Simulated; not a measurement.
**Run report: Ru, geometry relaxation (part 1 of 2)**

The run: geometry relaxation of Ru (1 atom in the cell). Method and program: DFT, PBE, plane waves, PAW, spin-polarised.

The structure was made by swapping elements on the sites of another compound; it need not be a known phase. Figures and captions count atoms from 1; the log counts them from 0 in places.

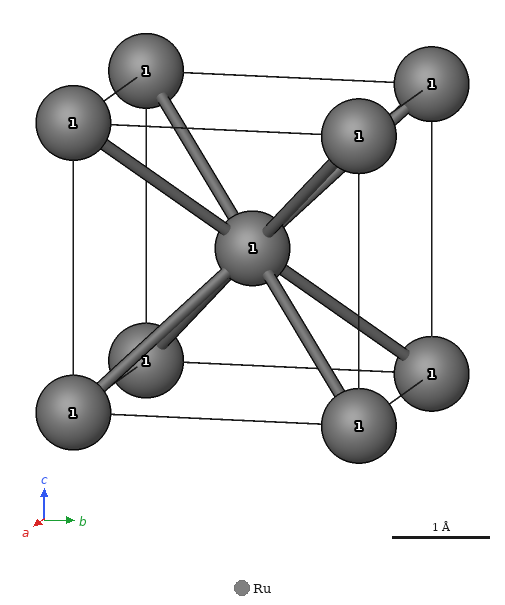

*The starting structure (ball-and-stick view of the cell 2 times as large as that of the calculation, set on its symmetry axes, seen slightly off an axis; atoms are numbered from 1 in the order of the input).*

### Key numbers

| quantity | value |
| --- | --- |
| outcome | converged |
| space group (tolerance 0.01 Å) | Im-3m (229) |
| electrons treated | 16 |
| free energy | −5878.0632 eV |
| Fermi energy | 22.343 eV |
| gap on the k-point mesh | none (metallic) |
| net moment of the cell | 0.00 μB |
| integrated absolute moment | 0.00 μB |
| pressure | −0.03 GPa |
| final volume | 14.23 Å³ |
| largest force (length of the vector) at the end | under 0.001 eV/Å |
| final cell | a = 2.644 Å, b = 2.644 Å, c = 2.644 Å, α = 109.47°, β = 109.47°, γ = 109.47° |
| hardware | 1 thread of Intel Xeon (Sapphire Rapids), 64 GiB of memory available, shared host |
| wall time | 23 s |
| peak memory | 0.42 GiB |

### Remarks

Settings noted for this run: magnetization set to {"spin_polarized": true}. The program warns: starting moments were lost or changed.

### Input file
```yaml
crystal:
  lattice:
    - [-1.5235415534, 1.5235415534, 1.5235415534]
    - [1.5235415534, -1.5235415534, 1.5235415534]
    - [1.5235415534, 1.5235415534, -1.5235415534]
  atoms:
    - { symbol: Ru, position: [0.0, 0.0, 0.0], spin: 2.0 }
basis:
  ecutwfc: 420
kpoints:
  mp_grid: { grid: [20, 20, 20] }
hamiltonian:
  xc: pbe
scf:
  occupations: { method: gaussian, width: 0.1 }
output:
  forces: true
  eigenvalues: true
  stress: true
relax:
  adjacent_minimum: "off"
  f_tol: 0.01
  max_steps: 60
  cell: { stress_tol: 0.1 }
magnetization:
  spin_polarized: true
```

Run as:
```bash
dft run input.yaml --threads 1 --pin off --max-ram 2560MiB --backend cpu --events-out ev --progress --plain --runs-dir out
```

### Log
```
Engine: dft, x86_64-unknown-linux-gnu
Pseudopotentials: kind: paw
Pseudopotential: Ru, paw, valence charge 16, recommended cutoff 420 eV (normal), Ru.paw
Functional definition: PBE
  parameter kappa = 0.804
  parameter beta = 0.06672455060314922
  exchange = pbe_x(kappa = kappa, mu = beta*pi^2/3)
  correlation = pbe_c(beta = beta)
Crystal: 1 atoms, lattice volume = 14.146 Å³
Basis set: ecut = 420 eV, 249 PW (Γ), exchange–correlation on 36×36×36 points (8 copies of the dense FFT grid, shifted against one another)
Bands: 13, of which v1, the nominal top of the filled ones, is band 8 counted from 1 (7 counted from 0)
Symmetry: 48 space group operations
Space group: Im-3m (ITA 229), of the structure as read, at distance tolerance 2.4e-5 Å
Magnetic group: BNS 229.140 (UNI 1642), of the structure as read, at distance tolerance 2.4e-5 Å
k-points: 256 of 8000
Non-local potential: Ru, projectors of the file, l = 0: 3, l = 1: 2, l = 2: 2, l = 3: 1
PAW form: soft (Blöchl's): semilocal exchange-correlation on the pseudo side does not see the compensation charge
PAW one-centre angular grid: Ru, 590 points (default); XC on 64 Gauss nodes
Initial density: superposition of atomic densities (chi_scale 0.1, normalization cell)
Starting moments: Σ|m| = 2 μB on 1 of 1 site
Initial wavefunctions: pseudopotential atomic-orbital guess
Functional: x = pbe(κ = 0.804, μ = 0.2195149727645171), c = pbe(β = 0.06672455060314922)
SCF iter   1: F=—  HF=-5878.703445 eV  |F-HF|=—  |Δ(HF+E_count)|=         —  Δρ=6.70e-2 (↑6.70e-2 ↓5.44e-2)  dr2=1.59e0  dr2_m=1.23e-1  M=1.420 μB ∫|m|=1.420 μB  β_m=0.30  ethr=3.10e-3  ⟨swp⟩=5.3  Hψ=34968  notcnv=0
Mixer restart at iter 1: flushing history
preconditioner: auto → none  [metal: Δε(μ)=0.009 eV  Ē_g=13.143 eV  σ=0.100 eV  W_gap=0.05  n_scr=0 (ndim 8)  ℏωp=27.9 eV  f_vac=0.000  D(μ)=1.03/eV (n_scr^D=12)]
SCF iter   2: F=—  HF=-5877.980659 eV  |F-HF|=—  |Δ(HF+E_count)|=   7.23e-1  Δρ=3.13e-2 (↑3.13e-2 ↓2.89e-2)  dr2=1.93e-1  dr2_m=6.63e-2  M=1.395 μB ∫|m|=1.396 μB  β_m=0.39  ethr=3.10e-3  ⟨swp⟩=2.8  Hψ=16111  notcnv=0  defer=318
SCF iter   3: F=—  HF=-5878.364792 eV  |F-HF|=—  |Δ(HF+E_count)|=         —  Δρ=8.17e-2 (↑8.17e-2 ↓7.62e-2)  dr2=1.92e-2  dr2_m=7.94e-1  M=0.250 μB ∫|m|=0.250 μB  β_m=1.00  ethr=1.21e-3  ⟨swp⟩=2.3  Hψ=11079  notcnv=0  defer=318
Mixer restart at iter 3: flushing history
SCF iter   4: F=—  HF=-5878.062487 eV  |F-HF|=—  |Δ(HF+E_count)|=   3.02e-1  Δρ=2.64e-3 (↑2.06e-3 ↓2.64e-3)  dr2=1.79e-3  dr2_m=3.03e-4  M=0.212 μB ∫|m|=0.214 μB  β_m=0.39  ethr=3.13e-4  ⟨swp⟩=2.3  Hψ=14455  notcnv=0  defer=320
SCF iter   5: F=—  HF=-5878.061912 eV  |F-HF|=—  |Δ(HF+E_count)|=   5.75e-4  Δρ=2.29e-3 (↑2.18e-3 ↓2.29e-3)  dr2=1.73e-5  dr2_m=6.39e-4  M=0.190 μB ∫|m|=0.192 μB  β_m=0.46  ethr=1.12e-5  ⟨swp⟩=2.4  Hψ=10144  notcnv=0  defer=276
SCF iter   6: F=—  HF=-5878.062163 eV  |F-HF|=—  |Δ(HF+E_count)|=   2.51e-4  Δρ=2.42e-3 (↑2.42e-3 ↓2.36e-3)  dr2=4.41e-6  dr2_m=7.39e-4  M=0.171 μB ∫|m|=0.173 μB  β_m=0.34  ethr=1.08e-7  ⟨swp⟩=2.1  Hψ=10539  notcnv=0  defer=276
SCF iter   7: F=-5878.062339 eV  HF=-5878.062448 eV  |F-HF|=1.08e-4  |Δ(HF+E_count)|=   2.84e-4  Δρ=2.41e-3 (↑2.41e-3 ↓2.29e-3)  dr2=2.18e-6  dr2_m=7.15e-4  M=0.142 μB ∫|m|=0.143 μB  β_m=0.19  ethr=2.76e-8  ⟨swp⟩=2.3  Hψ=11118  notcnv=0  defer=276
SCF iter   8: F=-5878.062357 eV  HF=-5878.062323 eV  |F-HF|=3.44e-5  |Δ(HF+E_count)|=   1.25e-4  Δρ=9.23e-4 (↑8.79e-4 ↓9.23e-4)  dr2=3.50e-5  dr2_m=8.16e-5  M=0.140 μB ∫|m|=0.141 μB  β_m=0.44  ethr=1.36e-8  ⟨swp⟩=3.1  Hψ=14799  notcnv=0  defer=276
SCF iter   9: F=-5878.062664 eV  HF=-5878.062660 eV  |F-HF|=3.96e-6  |Δ(HF+E_count)|=   3.37e-4  Δρ=5.53e-4 (↑4.07e-4 ↓5.53e-4)  dr2=2.18e-6  dr2_m=2.82e-5  M=0.055 μB ∫|m|=0.056 μB  β_m=0.72  ethr=1.36e-8  ⟨swp⟩=3.0  Hψ=15068  notcnv=0  defer=275
SCF iter  10: F=-5878.062701 eV  HF=-5878.062702 eV  |F-HF|=5.11e-7  |Δ(HF+E_count)|=   4.15e-5  Δρ=3.92e-4 (↑2.95e-4 ↓3.92e-4)  dr2=8.76e-7  dr2_m=1.46e-5  M=0.030 μB ∫|m|=0.030 μB  β_m=0.86  ethr=1.36e-8  ⟨swp⟩=3.2  Hψ=13409  notcnv=0  defer=275
SCF iter  11: F=-5878.062716 eV  HF=-5878.062716 eV  |F-HF|=1.37e-8  |Δ(HF+E_count)|=   1.40e-5  Δρ=6.11e-5 (↑6.11e-5 ↓3.93e-5)  dr2=6.27e-8  dr2_m=2.70e-7  M=-0.004 μB ∫|m|=0.004 μB  β_m=0.93  ethr=5.47e-9  ⟨swp⟩=3.0  Hψ=15060  notcnv=0  defer=274
SCF iter  12: F=-5878.062716 eV  HF=-5878.062716 eV  |F-HF|=6.07e-8  |Δ(HF+E_count)|=   1.84e-7  Δρ=5.17e-5 (↑4.97e-5 ↓5.17e-5)  dr2=9.76e-10  dr2_m=3.32e-7  M=-0.003 μB ∫|m|=0.004 μB  β_m=0.93  ethr=3.92e-10  ⟨swp⟩=2.6  Hψ=10821  notcnv=0  defer=273
SCF iter  13: F=-5878.062716 eV  HF=-5878.062716 eV  |F-HF|=2.65e-9  |Δ(HF+E_count)|=   1.38e-7  Δρ=1.26e-5 (↑9.70e-6 ↓1.26e-5)  dr2=1.15e-9  dr2_m=1.51e-8  M=-0.001 μB ∫|m|=0.001 μB  β_m=0.97  ethr=6.10e-12  ⟨swp⟩=3.1  Hψ=15165  notcnv=0  defer=273
SCF iter  14: F=-5878.062716 eV  HF=-5878.062716 eV  |F-HF|=1.93e-10  |Δ(HF+E_count)|=   6.10e-9  Δρ=3.05e-6 (↑2.84e-6 ↓3.05e-6)  dr2=6.49e-11  dr2_m=1.05e-9  M=-0.000 μB ∫|m|=0.000 μB  β_m=0.91  ethr=6.10e-12  ⟨swp⟩=3.2  Hψ=14092  notcnv=0  defer=273
SCF iter  15: F=-5878.062716 eV  HF=-5878.062716 eV  |F-HF|=5.18e-11  |Δ(HF+E_count)|=  4.09e-10  Δρ=6.80e-7 (↑2.40e-7 ↓6.80e-7)  dr2=5.28e-11  dr2_m=1.70e-11  M=-0.000 μB ∫|m|=0.000 μB  β_m=0.70  ethr=1.00e-12  ⟨swp⟩=2.8  Hψ=12174  notcnv=0  defer=273
SCF iter  16: F=-5878.062716 eV  HF=-5878.062716 eV  |F-HF|=1.82e-12  |Δ(HF+E_count)|=  1.18e-11  Δρ=6.86e-8 (↑6.86e-8 ↓4.36e-8)  dr2=3.83e-13  dr2_m=2.64e-13  M=-0.000 μB ∫|m|=0.000 μB  ethr=1.00e-12  ⟨swp⟩=3.2  Hψ=22492  notcnv=0
at 1 of the mixer's solves, the last at iteration 6, it left a direction of its history that read negative out of its fit and stepped the other way along it
WARN: the starting moments were not kept: the SCF closed with an absolute magnetisation of 7.4e-6 μB, where they sum to 2 μB in size (1 site). That is at most 0.1 of that sum. Measured as dr2_m measures the in/out step, that magnetisation stands 3.3e-11 eV from none, at or under the dr2_threshold of 1.0e-7 eV: it is no larger than a step whose dr2_m would equal this threshold. The system may hold no moment; this SCF shows only that its start led to no more than that. To try another start: raise the starting moments (crystal.atoms[].spin, magnetization.per_species, magnetization.initial_magnetization, or on a non-collinear deck that types none of these the spinor_matrix: blocks that start its atoms; where the total moment is fixed, keep their sum and leave initial_magnetization as it is; typed ones take the place of any that the run laid by itself, positive ones on a crystal's lanthanoids without a Hubbard term where scf.initial_density.shell_occupations: [] is typed) or, if the notice of its spin-set hold's release reads "site moments contracting" or "site moments show no strong build", lengthen the hold (scf.mixing.spin_hold: { on: { confirm: 4 } }). Each may lead to a state that holds a moment. A second SCF, from the converged charge density, with the starting moments and any scf.initial_density.shell_occupations laid on it anew, would have followed, and was not run: the deck does not ask for one (magnetization.retry_lost_moments is false, the default). To let it run, set magnetization.retry_lost_moments: true and run the deck again, where that key's refused combinations let it; where memory then withholds it, that run's warning says so.
SCF 1 converged in 16 iterations: F = -5878.062716 eV  dr2 = 3.83e-13
  greatest PAW one-centre occupation: 0.998 electrons in one spin orbital (limit 2), on the Ru atom at site 0 (counted from 0), in its partial waves of l = 0
relax step   1: F+E_penalty+E_count = -5878.06271617 eV  Δ(F+E_penalty+E_count) = +0.000e0 eV  max|allowed force component| = 0.000e0 eV/Å  Δτ_max = 0.0000 Å  P = +1.757 GPa  Ω = 14.146 Å³  (16 SCF iters, dr2 threshold 1.00e-7 eV, accepted)
Crystal: 1 atoms, lattice volume = 14.327 Å³
Basis set: ecut = 420 eV, 321 PW (Γ), exchange–correlation on 36×36×36 points (8 copies of the dense FFT grid, shifted against one another)
Initial density: handed on by an earlier stage of this run
Starting moments: Σ|m| = 2 μB on 1 of 1 site; this step starts from the density that it was given
Initial wavefunctions: those handed on with the density
iter 1 solved again at ethr=3.56e-6 eV; its pass at ethr=3.10e-3 eV (dr2=5.69e-4 eV) is discarded
```
